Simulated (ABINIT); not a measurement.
# Al (P-1) in ABINIT: convergence with cutoff

Aim: find how far cutoff must go before the results for Al settle, at RPBE. This setting moves, with any that are tied to it; all else stays.

Program: ABINIT 10.8.3 (patched build). These are calculated values, not measurements. Logs are shortened: lines on timing, memory, paths and dates and some standing lists are left out, and cuts for length are marked. The log counts tension as positive stress, the text compression.

**1. The cell of the first run**

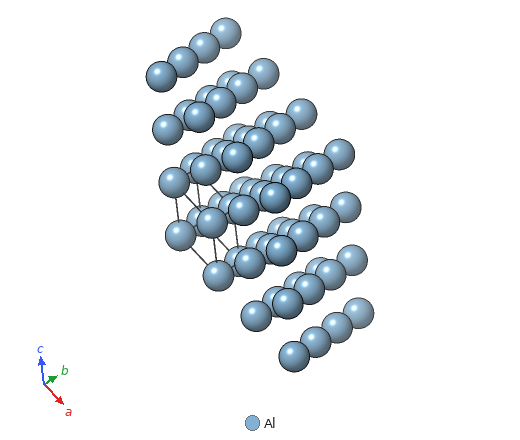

The structure, seen slightly off an axis (aluminium light blue).

This isn't the form of Al at room conditions, which is fcc.

The cell isn't the ideal one: cell strained at random at fixed volume.

**2. With cutoff 6 Ha**

run.abi

```
pp_dirpath "./"
pseudos "Al.GGA_PBE-JTH.xml"

acell 3*1.0
rprim
    -3.2105501994     2.9561099151     3.0250698008
     3.0820544921    -2.9912644902     2.9317286686
     3.1376370066     2.9183512974    -3.0602243759
ntypat 1
znucl 13
natom 1
typat 1
xred
    -0.0006930000     0.0123870000     0.0058490000
chkprim 0
chksymtnons 0
tolsym 1.0e-6

ecut 163.268317 eV
pawecutdg 46.0
pawxcdev 0

kptopt 1
ngkpt 12 12 12
nshiftk 1
shiftk 0.0 0.0 0.0

ixc 15

nband 6
occopt 7
tsmear 0.00183747

nstep 100
tolvrs 1.0e-9

iomode 3
prtwf 0
prtden 0
prteig 0
prtebands 0
enunit 2
```

Potentials or basis: JTH PAW PBE v2.0.

Command:

```sh
> abinit run.abi > log 2>&1
```

Run time: 7.5 s. Hardware: 1 thread of Arm Neoverse V1, shared host; peak memory 0.09 GiB.

The run converged. Its results:

```
Free energy                                           : -56.8100 eV
Band gap on the k mesh                                : none (metal or under the smearing width)
Valence electrons inside the program's atomic spheres : Al 0.75 (radii [1.0074] Å)
```

**3. With cutoff 7.5 Ha**

Edit run.abi of step 2 so:

```diff
@@ -18,3 +18,3 @@
 
-ecut 163.268317 eV
+ecut 204.085397 eV
 pawecutdg 46.0
```

Potentials or basis: JTH PAW PBE v2.0.

Command:

```sh
> abinit run.abi > log 2>&1
```

Wall time 12 s (1 thread of Arm Neoverse V1, shared host); peak memory 0.09 GiB.

It converged, with:

| Item | Value |
| --- | --- |
| Free energy | -56.8223 eV |
| Band gap on the k mesh | none (metal or under the smearing width) |
| Valence electrons inside the program's atomic spheres | Al 0.75 (radii [1.0074] Å) |

**4. With cutoff 9 Ha**

Edit run.abi of step 3 so:

```diff
@@ -18,3 +18,3 @@
 
-ecut 204.085397 eV
+ecut 244.902476 eV
 pawecutdg 46.0
```

Command:

```sh
> abinit run.abi > log 2>&1
```

Run time: 13 s. Hardware: 1 thread of Arm Neoverse V1, shared host; peak memory 0.1 GiB.

Results (log left out):

| Property | Result |
| --- | --- |
| Free energy | -56.8315 eV |
| Band gap on the k mesh | none (metal or under the smearing width) |
| Valence electrons inside the program's atomic spheres | Al 0.75 (radii [1.0074] Å) |

**5. With cutoff 10.5 Ha**

Edit run.abi of step 4 so:

```diff
@@ -18,3 +18,3 @@
 
-ecut 244.902476 eV
+ecut 285.719556 eV
 pawecutdg 46.0
```

Command:

```sh
> abinit run.abi > log 2>&1
```

Wall time 14 s (1 thread of Arm Neoverse V1, shared host); peak memory 0.11 GiB.

The run converged. Its results:

```yaml
Free_energy: -56.8395 eV
Pressure: 5.0 GPa
Band_gap_on_the_k_mesh: none (metal or under the smearing width)
Valence_electrons_inside_the_program's_atomic_spheres: Al 0.75 (radii [1.0074] Å)
```

**6. With cutoff 13 Ha**

Edit run.abi of step 5 so:

```diff
@@ -18,3 +18,3 @@
 
-ecut 285.719556 eV
+ecut 353.748021 eV
 pawecutdg 46.0
```

Potentials or basis: JTH PAW PBE v2.0.

Command:

```sh
> abinit run.abi > log 2>&1
```

It took 21 s on 1 thread of Arm Neoverse V1, shared host; peak memory 0.12 GiB.

The run converged. Its results:

| Item | Value |
| --- | --- |
| Free energy | -56.8482 eV |
| Pressure | 4.9 GPa |
| Band gap on the k mesh | none (metal or under the smearing width) |
| Valence electrons inside the program's atomic spheres | Al 0.75 (radii [1.0074] Å) |

**7. With cutoff 15 Ha**

Edit run.abi of step 6 so:

```diff
@@ -18,3 +18,3 @@
 
-ecut 353.748021 eV
+ecut 408.170794 eV
 pawecutdg 46.0
```

Command:

```sh
> abinit run.abi > log 2>&1
```

Run time: 25 s. Hardware: 1 thread of Arm Neoverse V1, shared host; peak memory 0.13 GiB.

The run converged. Its results:

| Quantity | Value |
| --- | --- |
| Free energy | -56.8517 eV |
| Pressure | 4.9 GPa |
| Band gap on the k mesh | none (metal or under the smearing width) |
| Valence electrons inside the program's atomic spheres | Al 0.75 (radii [1.0074] Å) |

**8. With cutoff 17 Ha**

Edit run.abi of step 7 so:

```diff
@@ -18,3 +18,3 @@
 
-ecut 408.170794 eV
+ecut 462.593566 eV
 pawecutdg 46.0
```

Command:

```sh
> abinit run.abi > log 2>&1
```

Run time: 27 s. Hardware: 1 thread of Arm Neoverse V1, shared host; peak memory 0.14 GiB.

It converged, with:

* Free energy: -56.8534 eV
* Pressure: 4.9 GPa
* Band gap on the k mesh: none (metal or under the smearing width)
* Valence electrons inside the program's atomic spheres: Al 0.75 (radii [1.0074] Å)

**9. With cutoff 20 Ha**

Edit run.abi of step 8 so:

```diff
@@ -18,3 +18,3 @@
 
-ecut 462.593566 eV
+ecut 544.227725 eV
 pawecutdg 46.0
```

Potentials or basis: JTH PAW PBE v2.0.

Command:

```sh
> abinit run.abi > log 2>&1
```

Run time: 45 s. Hardware: 1 thread of Arm Neoverse V1, shared host; peak memory 0.16 GiB.

It converged, with:

```yaml
Free_energy: -56.8546 eV
Pressure: 4.9 GPa
Band_gap_on_the_k_mesh: none (metal or under the smearing width)
Valence_electrons_inside_the_program's_atomic_spheres: Al 0.75 (radii [1.0074] Å)
```

**10. With cutoff 24 Ha**

Edit run.abi of step 9 so:

```diff
@@ -18,3 +18,3 @@
 
-ecut 544.227725 eV
+ecut 653.073270 eV
 pawecutdg 46.0
```

Potentials or basis: JTH PAW PBE v2.0.

Command:

```sh
> abinit run.abi > log 2>&1
```

run.abo:

```text
.Version 10.8.3 of ABINIT
 Symmetries : space group P-1 (#  2); Bravais aP (primitive triclinic)
================================================================================
 Values of the parameters that define the memory need of the present run
     intxc =       0    ionmov =       0      iscf =      17    lmnmax =       8
     lnmax =       4     mgfft =      24  mpssoang =       2    mqgrid =    3001
     natom =       1  nloc_mem =       2    nspden =       1   nspinor =       1
    nsppol =       1      nsym =       2    n1xccc =       1    ntypat =       1
    occopt =       7   xclevel =       2
       mpw =         625          nfft =       13824          nkpt =         868
 PAW method is used; the additional fine FFT grid is defined by:
   mgfftf=        36    nfftf =     41472
================================================================================
================================================================================

--------------------------------------------------------------------------------
------------- Echo of variables that govern the present computation ------------
--------------------------------------------------------------------------------
 -outvars: echo values of preprocessed input variables --------
            acell      1.0000000000E+00  1.0000000000E+00  1.0000000000E+00 Bohr
              amu      2.69815390E+01
          chkprim           0
      chksymtnons           0
             ecut      2.40000000E+01 Hartree
           enunit           2
                       outvar_i_n : Printing only first  50 k-points.
              ixc          15
                       outvar_i_n : Printing only first  50 k-points.
         kptrlatt       12    0    0      0   12    0      0    0   12
          kptrlen      6.09026851E+01
            natom           1
            nband           6
            ngfft          24      24      24
          ngfftdg          36      32      36
             nkpt         868
            nstep         100
             nsym           2
           ntypat           1
                       prtocc : prtvol=0, do not print more k-points.
           occopt           7
        pawecutdg      4.60000000E+01 Hartree
         pawxcdev           0
           prtden           0
        prtebands           0
           prteig           0
            prtwf           0
            rprim     -3.2105501994E+00  2.9561099151E+00  3.0250698008E+00
                       3.0820544921E+00 -2.9912644902E+00  2.9317286686E+00
                       3.1376370066E+00  2.9183512974E+00 -3.0602243759E+00
          spgroup           2
           tolsym      1.00000000E-06
           tolvrs      1.00000000E-09
           tsmear      1.83747000E-03 Hartree
            typat      1
           useylm           1
                       outvars : Printing only first  50 k-points.
           xangst      3.1091467874E-02 -1.1658800908E-02  8.6360118790E-03
            xcart      5.8754359133E-02 -2.2031940673E-02  1.6319697271E-02
             xred     -6.9300000000E-04  1.2387000000E-02  5.8490000000E-03
            znucl       13.00000

================================================================================

 chkinp: Checking input parameters for consistency.

================================================================================
== DATASET  1 ==================================================================

--- !DatasetInfo
iteration_state: {dtset: 1, }
dimensions: {natom: 1, nkpt: 868, mband: 6, nsppol: 1, nspinor: 1, nspden: 1, mpw: 625, }
cutoff_energies: {ecut:  24.0, pawecutdg:  46.0, }
electrons: {nelect:   3.00000000E+00, charge:   0.00000000E+00, occopt:   7.00000000E+00, tsmear:   1.83747000E-03, }
meta: {optdriver: 0, ionmov: 0, optcell: 0, iscf: 17, paral_kgb: 0, }
...

 Exchange-correlation functional for the present dataset will be:
  GGA: RPBE functional - ixc=15
  Hammer, L. B. Hansen, and J. K. Norskov, PRB 59, 7413 (1999)

 Real(R)+Recip(G) space primitive vectors, cartesian coordinates (Bohr,Bohr^-1):
 R(1)= -3.2105502  2.9561099  3.0250698  G(1)=  0.0054998  0.1713080  0.1690050
 R(2)=  3.0820545 -2.9912645  2.9317287  G(2)=  0.1643575  0.0030659  0.1714389
 R(3)=  3.1376370  2.9183513 -3.0602244  G(3)=  0.1628929  0.1722773  0.0045305
[... 60 lines left out ...]
etotal    :  -2.08938541E+00
entropy   :   0.00000000E+00
fermie    :   3.37644463E-01
cartesian_stress_tensor: # hartree/bohr^3
- [ -2.03026611E-04,  -1.94791788E-05,  -5.30540123E-05, ]
- [ -1.94791788E-05,  -1.47357626E-04,  -2.40040664E-05, ]
- [ -5.30540123E-05,  -2.40040664E-05,  -1.50819043E-04, ]
pressure_GPa:   4.9153E+00
xred      :
- [ -6.9300E-04,   1.2387E-02,   5.8490E-03, Al]
cartesian_forces: # hartree/bohr
- [ -0.00000000E+00,  -0.00000000E+00,  -0.00000000E+00, ]
force_length_stats: {min:   0.00000000E+00, max:   0.00000000E+00, mean:   0.00000000E+00, }
...

 Integrated electronic density in atomic spheres:
 ------------------------------------------------
 Atom  Sphere_radius  Integrated_density
    1        1.90363          0.74614048

================================================================================

 ----iterations are completed or convergence reached----

 Mean square residual over all n,k,spin=   15.664E-08; max=  17.336E-05
 reduced coordinates (array xred) for    1 atoms
      -0.000693000000      0.012387000000      0.005849000000
 rms dE/dt=  0.0000E+00; max dE/dt=  0.0000E+00; dE/dt below (all hartree)
    1       0.000000000000      0.000000000000      0.000000000000

 cartesian coordinates (angstrom) at end:
    1      0.03109146787353    -0.01165880090809     0.00863601187898

 cartesian forces (hartree/bohr) at end:
    1     -0.00000000000000    -0.00000000000000    -0.00000000000000
 frms,max,avg= 0.0000000E+00 0.0000000E+00   0.000E+00  0.000E+00  0.000E+00 h/b

 cartesian forces (eV/Angstrom) at end:
    1     -0.00000000000000    -0.00000000000000    -0.00000000000000
 frms,max,avg= 0.0000000E+00 0.0000000E+00   0.000E+00  0.000E+00  0.000E+00 e/A
 length scales=  1.000000000000  1.000000000000  1.000000000000 bohr
              =  0.529177210544  0.529177210544  0.529177210544 angstroms
 Fermi (or HOMO) energy (hartree) =   0.33764   Average Vxc (hartree)=  -0.36666
 Eigenvalues (hartree) for nkpt= 868  k points:
 kpt#   1, nband=  6, wtk=  0.00058, kpt=  0.0000  0.0000  0.0000 (reduced coord)
  -0.07735    0.79940    0.81544    0.85550    0.85961    0.89013
      occupation numbers for kpt#   1
   2.00000    0.00000    0.00000    0.00000    0.00000    0.00000
 prteigrs : prtvol=0 or 1, do not print more k-points.

 Fermi (or HOMO) energy (eV) =   9.18777   Average Vxc (eV)=  -9.97743
 Eigenvalues (   eV  ) for nkpt= 868  k points:
 kpt#   1, nband=  6, wtk=  0.00058, kpt=  0.0000  0.0000  0.0000 (reduced coord)
  -2.10493   21.75273   22.18925   23.27932   23.39119   24.22171
 prteigrs : prtvol=0 or 1, do not print more k-points.

--- !EnergyTerms
iteration_state     : {dtset: 1, }
comment             : Components of total free energy in Hartree
kinetic             :  8.40072122195561E-01
hartree             :  3.34118821333208E-03
xc                  : -1.07586246661139E+00
Ewald energy        : -2.72222761939273E+00
psp_core            : -1.00744283543595E-01
local_psp           :  3.06056226652126E-01
PAW spherical_terms :  6.59999221178246E-01
internal            : -2.08936561130845E+00
'-kT*entropy'       : -2.62213948466604E-05
total_energy        : -2.08939183270330E+00
total_energy_eV     : -5.68552481788875E+01
...

--- !EnergyTermsDC
iteration_state     : {dtset: 1, }
comment             : '"Double-counting" decomposition of free energy'
band_energy         :  5.20628727872114E-01
Ewald energy        : -2.72222761939273E+00
psp_core            : -1.00744283543595E-01
xc_dc               :  2.98483850992814E-02
PAW spherical_terms :  1.83135600159260E-01
internal            : -2.08935918980567E+00
'-kT*entropy'       : -2.62213948466604E-05
total_energy_dc     : -2.08938541120052E+00
total_energy_dc_eV  : -5.68550734408952E+01
...

--- !EnergyTermsWithPAWCore
iteration_state     : {dtset: 1, }
comment             : 'Components of total free energy, including PAW core contributions'
Total energy        : -2.42926578380764E+02
Total energy DC     : -2.42926571959262E+02
Total energy (eV)   : -6.61036895373356E+03
Total energy DC (eV): -6.61036877899557E+03
...

 Cartesian components of stress tensor (hartree/bohr^3)
  sigma(1 1)= -2.03026611E-04  sigma(3 2)= -2.40040664E-05
  sigma(2 2)= -1.47357626E-04  sigma(3 1)= -5.30540123E-05
  sigma(3 3)= -1.50819043E-04  sigma(2 1)= -1.94791788E-05

-Cartesian components of stress tensor (GPa)         [Pressure=  4.9153E+00 GPa]
- sigma(1 1)= -5.97324913E+00  sigma(3 2)= -7.06224016E-01
- sigma(2 2)= -4.33541104E+00  sigma(3 1)= -1.56090293E+00
- sigma(3 3)= -4.43724945E+00  sigma(2 1)= -5.73097226E-01

== END DATASET(S) ==============================================================
================================================================================

 -outvars: echo values of variables after computation  --------
            acell      1.0000000000E+00  1.0000000000E+00  1.0000000000E+00 Bohr
           etotal     -2.0893854112E+00
            fcart     -0.0000000000E+00 -0.0000000000E+00 -0.0000000000E+00
            rprim     -3.2105501994E+00  2.9561099151E+00  3.0250698008E+00
                       3.0820544921E+00 -2.9912644902E+00  2.9317286686E+00
                       3.1376370066E+00  2.9183512974E+00 -3.0602243759E+00
           strten     -2.0302661145E-04 -1.4735762608E-04 -1.5081904331E-04
                      -2.4004066403E-05 -5.3054012299E-05 -1.9479178775E-05
           xangst      3.1091467874E-02 -1.1658800908E-02  8.6360118790E-03
             xred     -6.9300000000E-04  1.2387000000E-02  5.8490000000E-03
 Calculation completed.
```

Wall time 49 s (1 thread of Arm Neoverse V1, shared host); peak memory 0.19 GiB.

Results:

| Quantity | Value |
| --- | --- |
| Free energy | -56.8551 eV |
| Pressure | 4.9 GPa |
| Band gap on the k mesh | none (metal or under the smearing width) |
| Valence electrons inside the program's atomic spheres | Al 0.75 (radii [1.0074] Å) |

**11. Summary**

| cutoff | energy less the tightest run, at zero smearing (meV/atom) | SCF cycles | CPU time (s) | peak memory (GiB) |
| --- | --- | --- | --- | --- |
| 6 Ha | 45.10 | 7 | 7.5 | 0.09 |
| 7.5 Ha | 32.75 | 7 | 12 | 0.09 |
| 9 Ha | 23.56 | 7 | 13 | 0.1 |
| 10.5 Ha | 15.59 | 7 | 14 | 0.11 |
| 13 Ha | 6.91 | 7 | 21 | 0.12 |
| 15 Ha | 3.34 | 7 | 25 | 0.13 |
| 17 Ha | 1.68 | 7 | 27 | 0.14 |
| 20 Ha | 0.44 | 7 | 45 | 0.16 |
| 24 Ha | 0.00 | 7 | 49 | 0.19 |

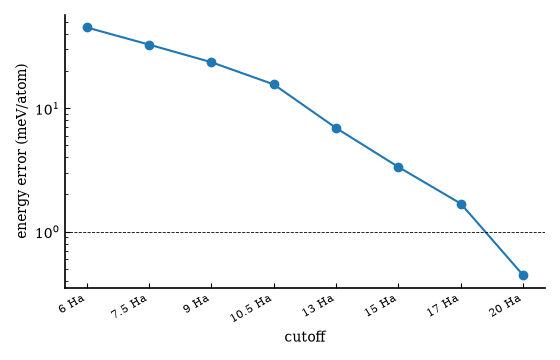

Size of the energy error against the tightest run, which is left out; errors under 0.01 meV/atom are drawn at 0.01, and the dashed line marks 1 meV/atom.

Against the tightest run, the energy stays within 1 meV/atom from 20 Ha on. The tightest run that finished is the yardstick and may itself not be fully converged.

Caveats: the PAW data sets were made with another functional, which shifts forces and pressure a little.
